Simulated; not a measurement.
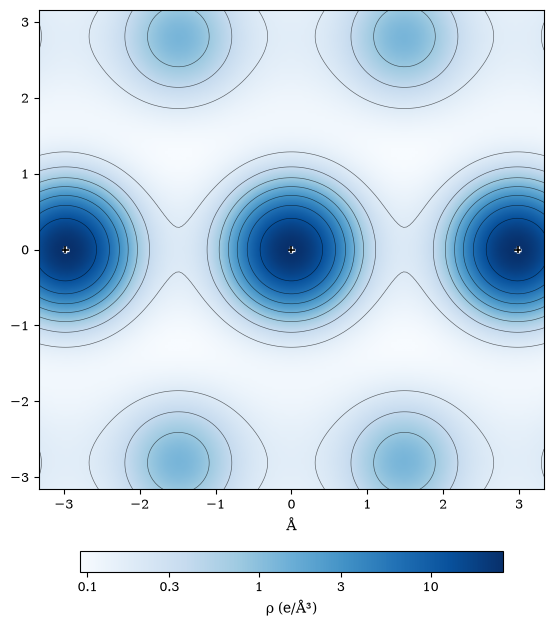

The valence pseudo-density on a plane through atoms (crosses mark nuclei in the plane).

Computed with DFT r2SCAN, scalar-relativistic, plane waves, PAW.

Candidates:
A. Pt, a = 3.92 Å, b = 3.92 Å, c = 3.92 Å, α = 90.00°, β = 90.00°, γ = 90.00°. Space group Fm-3m; started from the fcc prototype; computed pressure about 4 GPa in this cell.
B. Cd, a = 2.98 Å, b = 2.98 Å, c = 5.62 Å, α = 90.00°, β = 90.00°, γ = 120.00°. Space group P6₃/mmc; started from the hcp prototype.
C. BiRh, a = 4.09 Å, b = 4.09 Å, c = 5.66 Å, α = 90.00°, β = 90.00°, γ = 120.00°. Space group P6₃/mmc; started from the BiRh prototype; computed pressure about 3 GPa in this cell; computed without spin polarisation.

Which candidate gave the map?

Answer. Candidate B: Cd on the (010) plane of the conventional cell, which holds Cd. Cd–Cd (2.98 Å): the density is about 0.2 e/Å³ at the midpoint.

Timing: 3 timed runs behind this (r2SCAN single point) needed 1.7 to 19 s of wall time each, on 4 threads of Arm Neoverse V1 or Intel Xeon 6975P-C (Granite Rapids). The hosts were shared with other jobs. The program was a development build.
